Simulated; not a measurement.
**Run report: MnSi, geometry relaxation (part 1 of 2)**

System: MnSi (8 atoms in the cell).
Method: DFT PBE, scalar-relativistic, plane waves, PAW, no spin polarisation.

The structure derives from a Materials Project entry. It belongs to a series of runs on one base structure; here: film's bulk on the substrate's plane, third vector and atoms relaxed.

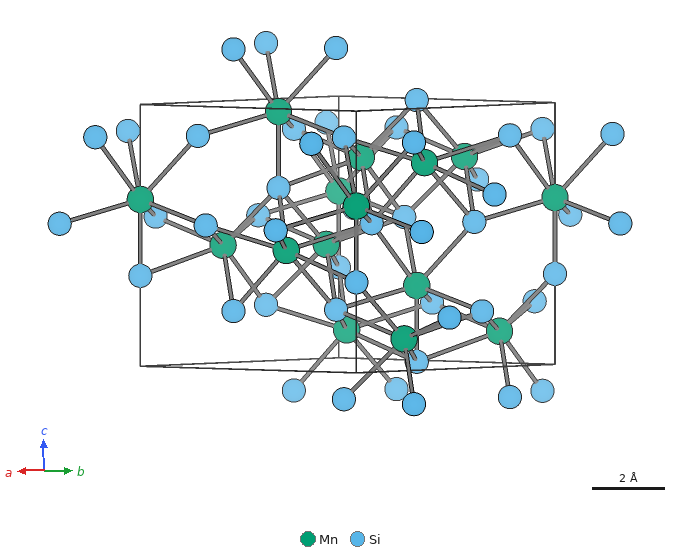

Fig. 1: The starting structure (ball-and-stick view of the cell 3 times as large as that of the calculation, set on its symmetry axes, seen at an oblique angle; bonded neighbours outside the cell are drawn too).

### Input file
```yaml
crystal:
  lattice:
    - [6.6994692723, 0.0, 0.0]
    - [-3.3497346361, 5.8019105817, 0.0]
    - [-3.3497346361, 1.9339701939, 2.4399861207]
  atoms:
    - { symbol: Mn, position: [0.1371288919, 0.6371288919, 0.3628711081] }
    - { symbol: Mn, position: [0.8628711081, 0.8628711081, 0.3628711081] }
    - { symbol: Mn, position: [0.3628711081, 0.1371288919, 0.3628711081] }
    - { symbol: Mn, position: [0.6371288919, 0.3628711081, 0.9113866756] }
    - { symbol: Si, position: [0.8456111361, 0.3456111361, 0.6543888639] }
    - { symbol: Si, position: [0.1543888639, 0.1543888639, 0.6543888639] }
    - { symbol: Si, position: [0.6543888639, 0.8456111361, 0.6543888639] }
    - { symbol: Si, position: [0.3456111361, 0.6543888639, 0.0368334083] }
basis:
  ecutwfc: 420
kpoints:
  mp_grid: { grid: [6, 6, 14] }
hamiltonian:
  xc: pbe
scf:
  occupations: { method: gaussian, width: 0.1 }
output:
  forces: true
  stress: true
  eigenvalues: true
  write_density: true
  write_potential: true
  elf: true
  volumetric_format: npy
relax:
  adjacent_minimum: "off"
  f_tol: 0.01
  max_steps: 50
  cell: { fix: [a, b, gamma], stress_tol: 0.1 }
```

Run as:
```bash
dft run input.yaml --threads 8 --pin off --max-ram 20480MiB --backend cpu --events-out ev --progress --plain --runs-dir out
```

### The program's output
```
Warning: crystal.symmetry: narrowed to the stabiliser of the k-point mesh — unitary ops 3 → 1; excluded 2 operations that carry a point of the 6×6×14 mesh (shift [0, 0, 0]) off the mesh (the run samples exactly the mesh kpoints.mp_grid names, as under crystal.symmetry.detect: false, and its converged state has the mesh's symmetry, not the crystal's; ε∞, the Born charges and the force constants of a linear response (`dielectric:` by the response, `phonons.method: dfpt`) are averaged over those of the crystal's operations that the state keeps within a tolerance, where `mesh_tensors`, `unaveraged_element` or `gamma_mean_max_change_ev_ang2` stands beside them; a row that `dielectric.field_direction` solves alone is averaged likewise, with nothing beside; a Γ-centred mesh of equal divisions is mapped onto itself by every operation and keeps the whole group, as does a half-shifted one under kpoints.further_shifts: images)
Engine: dft, x86_64-unknown-linux-gnu
Pseudopotentials: kind: paw
Pseudopotential: Mn, paw, valence charge 15, recommended cutoff 420 eV (normal), Mn.paw
Pseudopotential: Si, paw, valence charge 4, recommended cutoff 420 eV (normal), Si.paw
Functional definition: PBE
  parameter kappa = 0.804
  parameter beta = 0.06672455060314922
  exchange = pbe_x(kappa = kappa, mu = beta*pi^2/3)
  correlation = pbe_c(beta = beta)
Crystal: 8 atoms, lattice volume = 94.842 Å³
Basis set: ecut = 420 eV, 1899 PW (Γ), exchange–correlation on 90×90×64 points (8 copies of the dense FFT grid, shifted against one another)
Bands: 46, of which v1, the nominal top of the filled ones, is band 38 counted from 1 (37 counted from 0)
Symmetry: 1 space group operations
k-points: 256 of 504 (time reversal used)
Non-local potential: Mn, projectors of the file, l = 0: 3, l = 1: 2, l = 2: 3, l = 3: 1
Non-local potential: Si, projectors of the file, l = 0: 2, l = 1: 2, l = 2: 2
PAW form: soft (Blöchl's): semilocal exchange-correlation on the pseudo side does not see the compensation charge
PAW one-centre angular grid: Mn, 590 points (default); XC on 64 Gauss nodes
PAW one-centre angular grid: Si, 110 points (default); XC on 64 Gauss nodes
Initial density: superposition of atomic densities (neutral atoms: chi_scale 0, normalization atom), corrected by the library's trained network
Initial wavefunctions: pseudopotential atomic-orbital guess
Functional: x = pbe(κ = 0.804, μ = 0.2195149727645171), c = pbe(β = 0.06672455060314922)
SCF iter   1: F=—  HF=-18141.256338 eV  |F-HF|=—  |Δ(HF+E_count)|=         —  Δρ=1.50e-2  dr2=2.39e-1  ethr=1.77e-3  ⟨swp⟩=6.5  Hψ=45481  notcnv=0
preconditioner: auto → Kerker (q_TF=auto, 2.629 Å⁻¹)  [metal: Δε(μ)=0.005 eV  Ē_g=5.029 eV  σ=0.100 eV  W_gap=0.03  n_scr=26 (ndim 8)  ℏωp=25.3 eV  f_vac=0.000  D(μ)=10.18/eV (n_scr^D=128)]
SCF iter   2: F=—  HF=-18141.248116 eV  |F-HF|=—  |Δ(HF+E_count)|=   8.22e-3  Δρ=6.19e-3  dr2=4.69e-2  ethr=3.15e-4  ⟨swp⟩=1.0  Hψ=13824  notcnv=0
SCF iter   3: F=—  HF=-18141.246746 eV  |F-HF|=—  |Δ(HF+E_count)|=   1.37e-3  Δρ=1.70e-3  dr2=4.23e-3  ethr=6.16e-5  ⟨swp⟩=1.0  Hψ=11348  notcnv=0
SCF iter   4: F=—  HF=-18141.246571 eV  |F-HF|=—  |Δ(HF+E_count)|=   1.75e-4  Δρ=2.98e-4  dr2=1.14e-4  ethr=5.57e-6  ⟨swp⟩=1.0  Hψ=11353  notcnv=0
SCF iter   5: F=—  HF=-18141.246553 eV  |F-HF|=—  |Δ(HF+E_count)|=   1.78e-5  Δρ=1.49e-4  dr2=2.02e-5  ethr=1.50e-7  ⟨swp⟩=2.0  Hψ=20616  notcnv=0
SCF iter   6: F=—  HF=-18141.246534 eV  |F-HF|=—  |Δ(HF+E_count)|=   1.90e-5  Δρ=5.19e-5  dr2=2.20e-6  ethr=2.65e-8  ⟨swp⟩=2.0  Hψ=16637  notcnv=0
SCF iter   7: F=—  HF=-18141.246534 eV  |F-HF|=—  |Δ(HF+E_count)|=   2.03e-7  Δρ=1.26e-5  dr2=1.54e-7  ethr=2.89e-9  ⟨swp⟩=2.0  Hψ=15879  notcnv=0
SCF iter   8: F=-18141.246534 eV  HF=-18141.246534 eV  |F-HF|=1.62e-8  |Δ(HF+E_count)|=   1.73e-8  Δρ=4.67e-6  dr2=1.98e-8  ethr=1.32e-10  ⟨swp⟩=11.9  Hψ=79405  notcnv=0
SCF 1 converged in 8 iterations: F = -18141.246534 eV  dr2 = 1.98e-8
  greatest PAW one-centre occupation: 1.000 electrons in one spin orbital (limit 2), on the Mn atom at site 3 (counted from 0), in its partial waves of l = 0
relax step   1: F+E_penalty+E_count = -18141.24653414 eV  Δ(F+E_penalty+E_count) = +0.000e0 eV  max|allowed force component| = 9.457e-1 eV/Å  Δτ_max = 0.0000 Å  P = -6.115 GPa  Ω = 94.842 Å³  fix = [a, b, gamma]  reactions: a -16.920, b -16.921 GPa; gamma +9.768 GPa/rad  (8 SCF iters, dr2 threshold 1.00e-7 eV, accepted)
Crystal: 8 atoms, lattice volume = 96.940 Å³
Basis set: ecut = 420 eV, 1917 PW (Γ), exchange–correlation on 90×90×64 points (8 copies of the dense FFT grid, shifted against one another)
Initial density: handed on by an earlier stage of this run
Initial wavefunctions: those handed on with the density
iter 1 solved again at ethr=9.86e-5 eV; its pass at ethr=3.10e-3 eV (dr2=7.50e-2 eV) is discarded
SCF iter   1: F=—  HF=-18141.413025 eV  |F-HF|=—  |Δ(HF+E_count)|=         —  Δρ=7.99e-3  dr2=7.59e-2  ethr=9.86e-5  ⟨swp⟩=1.4  Hψ=54252  notcnv=0
preconditioner: auto → Kerker (q_TF=auto, 2.620 Å⁻¹)  [metal: Δε(μ)=0.001 eV  Ē_g=4.919 eV  σ=0.100 eV  W_gap=0.01  n_scr=26 (ndim 8)  ℏωp=25.0 eV  f_vac=0.000  D(μ)=10.97/eV (n_scr^D=164)]
SCF iter   2: F=—  HF=-18141.407435 eV  |F-HF|=—  |Δ(HF+E_count)|=   5.59e-3  Δρ=4.41e-3  dr2=2.62e-2  ethr=9.86e-5  ⟨swp⟩=1.0  Hψ=11776  notcnv=0
SCF iter   3: F=—  HF=-18141.404518 eV  |F-HF|=—  |Δ(HF+E_count)|=   2.92e-3  Δρ=8.52e-4  dr2=5.72e-4  ethr=3.45e-5  ⟨swp⟩=2.1  Hψ=16993  notcnv=0
SCF iter   4: F=—  HF=-18141.404364 eV  |F-HF|=—  |Δ(HF+E_count)|=   1.54e-4  Δρ=2.37e-4  dr2=5.26e-5  ethr=7.52e-7  ⟨swp⟩=2.0  Hψ=21512  notcnv=0
SCF iter   5: F=—  HF=-18141.404356 eV  |F-HF|=—  |Δ(HF+E_count)|=   7.97e-6  Δρ=7.90e-5  dr2=6.31e-6  ethr=6.93e-8  ⟨swp⟩=2.0  Hψ=15441  notcnv=0
SCF iter   6: F=—  HF=-18141.404355 eV  |F-HF|=—  |Δ(HF+E_count)|=   3.88e-7  Δρ=3.13e-5  dr2=8.91e-7  ethr=1.05e-9  ⟨swp⟩=11.8  Hψ=109460  notcnv=0
SCF iter   7: F=-18141.404355 eV  HF=-18141.404355 eV  |F-HF|=2.96e-8  |Δ(HF+E_count)|=   8.84e-8  Δρ=1.10e-5  dr2=3.73e-8  ethr=1.05e-9  ⟨swp⟩=9.3  Hψ=88003  notcnv=0
SCF 2 converged in 7 iterations: F = -18141.404355 eV  dr2 = 3.73e-8
  Residual-converged pass: ⟨swp⟩=1.0  Hψ=12807  notcnv=0  max |occ|·‖R‖ = 7.1e-9 eV (tolerance 1.0e-8 eV)  dr2=3.73e-8  dr2_onsite=2.53e-8  max |Δocc| = 6.4e-11
relax step   2: F+E_penalty+E_count = -18141.40435529 eV  Δ(F+E_penalty+E_count) = -1.578e-1 eV  max|allowed force component| = 3.240e-1 eV/Å  Δτ_max = 0.0132 Å  P = -10.834 GPa  Ω = 96.940 Å³  energy of the carried Pulay correction = -5.196e-4 eV  fix = [a, b, gamma]  reactions: a -18.775, b -18.775 GPa; gamma +10.839 GPa/rad  (7 SCF iters, dr2 threshold 8.00e-7 eV, accepted)
Crystal: 8 atoms, lattice volume = 97.974 Å³
Basis set: ecut = 420 eV, 1941 PW (Γ), exchange–correlation on 90×90×64 points (8 copies of the dense FFT grid, shifted against one another)
iter 1 solved again at ethr=1.97e-5 eV; its pass at ethr=3.10e-3 eV (dr2=1.50e-2 eV) is discarded
SCF iter   1: F=—  HF=-18141.437277 eV  |F-HF|=—  |Δ(HF+E_count)|=         —  Δρ=4.12e-3  dr2=1.53e-2  ethr=1.97e-5  ⟨swp⟩=1.8  Hψ=56005  notcnv=0
preconditioner: auto → Kerker (q_TF=auto, 2.615 Å⁻¹)  [metal: Δε(μ)=0.003 eV  Ē_g=4.878 eV  σ=0.100 eV  W_gap=0.02  n_scr=26 (ndim 8)  ℏωp=24.9 eV  f_vac=0.000  D(μ)=11.09/eV (n_scr^D=164)]
SCF iter   2: F=—  HF=-18141.435468 eV  |F-HF|=—  |Δ(HF+E_count)|=   1.81e-3  Δρ=2.25e-3  dr2=5.46e-3  ethr=1.97e-5  ⟨swp⟩=1.0  Hψ=11776  notcnv=0
SCF iter   3: F=—  HF=-18141.434533 eV  |F-HF|=—  |Δ(HF+E_count)|=   9.35e-4  Δρ=5.10e-4  dr2=2.28e-4  ethr=7.18e-6  ⟨swp⟩=2.7  Hψ=18666  notcnv=0
SCF iter   4: F=—  HF=-18141.434468 eV  |F-HF|=—  |Δ(HF+E_count)|=   6.54e-5  Δρ=1.53e-4  dr2=2.75e-5  ethr=3.00e-7  ⟨swp⟩=2.0  Hψ=18540  notcnv=0
SCF iter   5: F=—  HF=-18141.434463 eV  |F-HF|=—  |Δ(HF+E_count)|=   5.09e-6  Δρ=5.87e-5  dr2=4.38e-6  ethr=3.62e-8  ⟨swp⟩=2.0  Hψ=17038  notcnv=0
SCF iter   6: F=-18141.434462 eV  HF=-18141.434462 eV  |F-HF|=1.88e-7  |Δ(HF+E_count)|=   5.90e-7  Δρ=1.73e-5  dr2=2.56e-7  ethr=1.05e-9  ⟨swp⟩=11.4  Hψ=110439  notcnv=0
SCF 3 converged in 6 iterations: F = -18141.434462 eV  dr2 = 2.56e-7
  Residual-converged pass: ⟨swp⟩=1.0  Hψ=12808  notcnv=0  max |occ|·‖R‖ = 7.1e-9 eV (tolerance 1.0e-8 eV)  dr2=2.56e-7  dr2_onsite=4.04e-8  max |Δocc| = 8.4e-11
relax step   3: F+E_penalty+E_count = -18141.43446218 eV  Δ(F+E_penalty+E_count) = -3.011e-2 eV  max|allowed force component| = 8.091e-2 eV/Å  Δτ_max = 0.0148 Å  P = -12.782 GPa  Ω = 97.974 Å³  energy of the carried Pulay correction = -7.713e-4 eV  fix = [a, b, gamma]  reactions: a -19.405, b -19.405 GPa; gamma +11.202 GPa/rad  (6 SCF iters, dr2 threshold 8.00e-7 eV, accepted)
Crystal: 8 atoms, lattice volume = 98.029 Å³
iter 1 solved again at ethr=3.50e-6 eV; its pass at ethr=3.10e-3 eV (dr2=2.66e-3 eV) is discarded
SCF iter   1: F=—  HF=-18141.436857 eV  |F-HF|=—  |Δ(HF+E_count)|=         —  Δρ=1.49e-3  dr2=2.59e-3  ethr=3.50e-6  ⟨swp⟩=2.4  Hψ=46171  notcnv=0
preconditioner: auto → Kerker (q_TF=auto, 2.615 Å⁻¹)  [metal: Δε(μ)=0.003 eV  Ē_g=4.879 eV  σ=0.100 eV  W_gap=0.02  n_scr=26 (ndim 8)  ℏωp=24.9 eV  f_vac=0.000  D(μ)=11.05/eV (n_scr^D=164)]
SCF iter   2: F=—  HF=-18141.436488 eV  |F-HF|=—  |Δ(HF+E_count)|=   3.70e-4  Δρ=7.69e-4  dr2=9.42e-4  ethr=3.41e-6  ⟨swp⟩=1.0  Hψ=11776  notcnv=0
SCF iter   3: F=—  HF=-18141.436242 eV  |F-HF|=—  |Δ(HF+E_count)|=   2.46e-4  Δρ=2.68e-4  dr2=1.10e-4  ethr=1.24e-6  ⟨swp⟩=2.0  Hψ=16554  notcnv=0
SCF iter   4: F=—  HF=-18141.436227 eV  |F-HF|=—  |Δ(HF+E_count)|=   1.45e-5  Δρ=7.09e-5  dr2=3.69e-6  ethr=1.44e-7  ⟨swp⟩=2.2  Hψ=15986  notcnv=0
SCF iter   5: F=—  HF=-18141.436227 eV  |F-HF|=—  |Δ(HF+E_count)|=   4.14e-7  Δρ=2.76e-5  dr2=6.86e-7  ethr=4.86e-9  ⟨swp⟩=2.0  Hψ=20611  notcnv=0
SCF iter   6: F=-18141.436227 eV  HF=-18141.436227 eV  |F-HF|=5.44e-8  |Δ(HF+E_count)|=   9.42e-8  Δρ=9.87e-6  dr2=6.78e-8  ethr=7.08e-10  ⟨swp⟩=11.0  Hψ=93870  notcnv=0
SCF 4 converged in 6 iterations: F = -18141.436227 eV  dr2 = 6.78e-8
  Residual-converged pass: ⟨swp⟩=1.0  Hψ=12809  notcnv=0  max |occ|·‖R‖ = 7.1e-9 eV (tolerance 1.0e-8 eV)  dr2=6.78e-8  dr2_onsite=1.91e-8  max |Δocc| = 8.1e-11
relax step   4: F+E_penalty+E_count = -18141.43622667 eV  Δ(F+E_penalty+E_count) = -1.764e-3 eV  max|allowed force component| = 5.505e-3 eV/Å  Δτ_max = 0.0078 Å  P = -12.859 GPa  Ω = 98.029 Å³  energy of the carried Pulay correction = -7.846e-4 eV  fix = [a, b, gamma]  reactions: a -19.304, b -19.304 GPa; gamma +11.144 GPa/rad  (6 SCF iters, dr2 threshold 5.38e-7 eV, accepted)
Initial wavefunctions: pseudopotential atomic-orbital guess (no wavefunctions were taken with the density)
iter 1 solved again at ethr=7.82e-7 eV; its pass at ethr=3.10e-3 eV (dr2=5.95e-4 eV) is discarded
SCF iter   1: F=—  HF=-18141.437379 eV  |F-HF|=—  |Δ(HF+E_count)|=         —  Δρ=6.44e-5  dr2=6.39e-7  ethr=7.82e-7  ⟨swp⟩=3.0  Hψ=71866  notcnv=0
eigensolver tolerance schedule: the retry pair's looser diagonalisation over-reported the residual by 929.50 of it (diagonalisation noise at 0.31 of the residual, at the tolerance the schedule requests for it); recorded, not acted on — ethr = c·dr2/N_el stays at c = 1.0e-1
preconditioner: auto → Kerker (q_TF=auto, 2.615 Å⁻¹)  [metal: Δε(μ)=0.002 eV  Ē_g=4.879 eV  σ=0.100 eV  W_gap=0.01  n_scr=26 (ndim 8)  ℏωp=24.9 eV  f_vac=0.000  D(μ)=11.07/eV (n_scr^D=164)]
SCF iter   2: F=—  HF=-18141.437375 eV  |F-HF|=—  |Δ(HF+E_count)|=   3.84e-6  Δρ=3.26e-5  dr2=1.53e-7  ethr=8.41e-10  ⟨swp⟩=2.6  Hψ=21853  notcnv=0
SCF iter   3: F=—  HF=-18141.437375 eV  |F-HF|=—  |Δ(HF+E_count)|=   2.55e-7  Δρ=3.83e-6  dr2=7.35e-9  ethr=2.01e-10  ⟨swp⟩=2.0  Hψ=17306  notcnv=0
SCF iter   4: F=—  HF=-18141.437375 eV  |F-HF|=—  |Δ(HF+E_count)|=  6.22e-10  Δρ=1.06e-6  dr2=9.81e-10  ethr=9.67e-12  ⟨swp⟩=2.0  Hψ=16036  notcnv=0
iter 5 did not close the SCF: its close was put off for the readings that it lacked (scf_convergence_deferred on its scf_iter line)
SCF iter   5: F=-18141.437375 eV  HF=-18141.437375 eV  |F-HF|=7.28e-11  |Δ(HF+E_count)|=  1.09e-11  Δρ=3.83e-7  dr2=1.54e-10  ethr=1.29e-12  ⟨swp⟩=2.7  Hψ=19541  notcnv=0
SCF iter   6: F=-18141.437375 eV  HF=-18141.437375 eV  |F-HF|=2.18e-11  |Δ(HF+E_count)|=  2.18e-11  Δρ=1.68e-7  dr2=1.85e-11  ethr=1.00e-12  ⟨swp⟩=5.0  Hψ=57840  notcnv=0
SCF 5 converged in 6 iterations: F = -18141.437375 eV  dr2 = 1.85e-11
relax step   5: F+E_penalty+E_count = -18141.43737495 eV  Δ(F+E_penalty+E_count) = -1.148e-3 eV  max|allowed force component| = 5.500e-3 eV/Å  Δτ_max = 0.0000 Å  P = -12.839 GPa  Ω = 98.029 Å³  fix = [a, b, gamma]  reactions: a -19.297, b -19.297 GPa; gamma +11.140 GPa/rad  stress off target by 7.82e-2 GPa on what of the cell is left free  SCF on the basis re-selected at this cell (its energy is not comparable with the rows above)  (6 SCF iters)
```

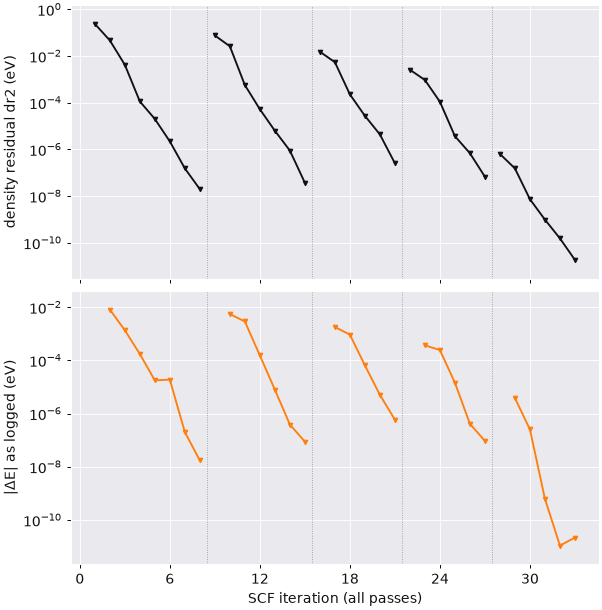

Fig. 2: Convergence of the self-consistent field: density residual dr2 and size of the energy change against the SCF iteration. The dotted lines part the SCF passes of the relaxation: geometry steps, rejected trials and re-solves on a re-selected basis. The 5 passes take 6 to 8 iterations each, 33 in all.

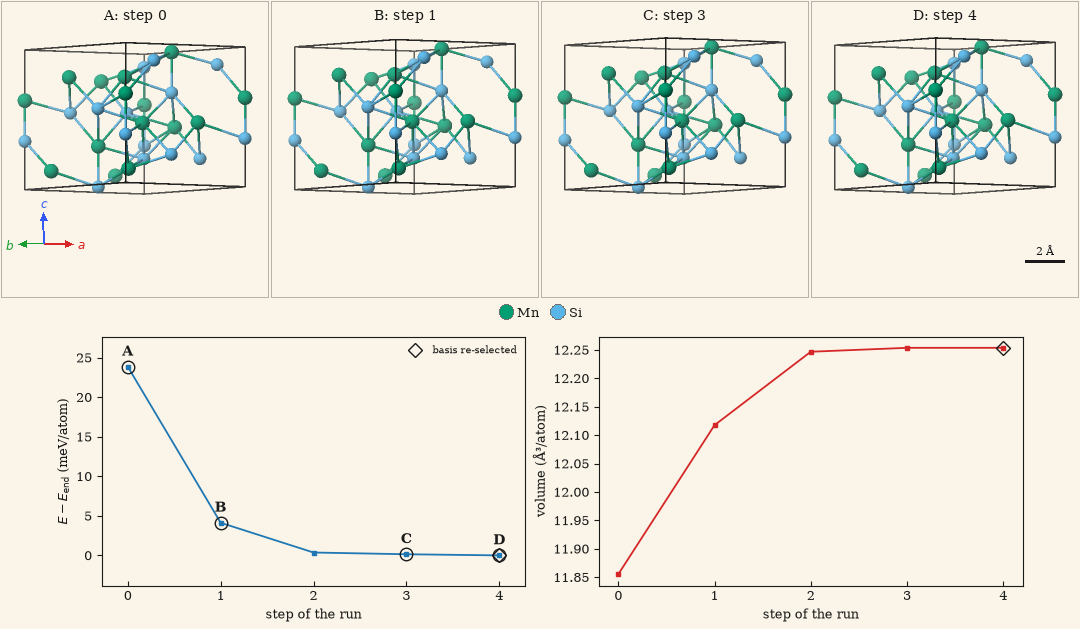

Fig. 3: Frames of the relaxation (ball-and-stick view of the cell 3 times as large as that of the calculation, set on its symmetry axes, seen at an oblique angle) above the curves, on which the letters mark them (the first geometry is step 0 here and step 1 in the log).

Cost: the PBE cell relaxation behind this (8 atoms in its input) needed 2.9 min on 8 threads of Intel Xeon at 2.5 GHz (Skylake/Cascade Lake), with a peak memory of 1.2 GiB. The host was shared, and the program was a development build.
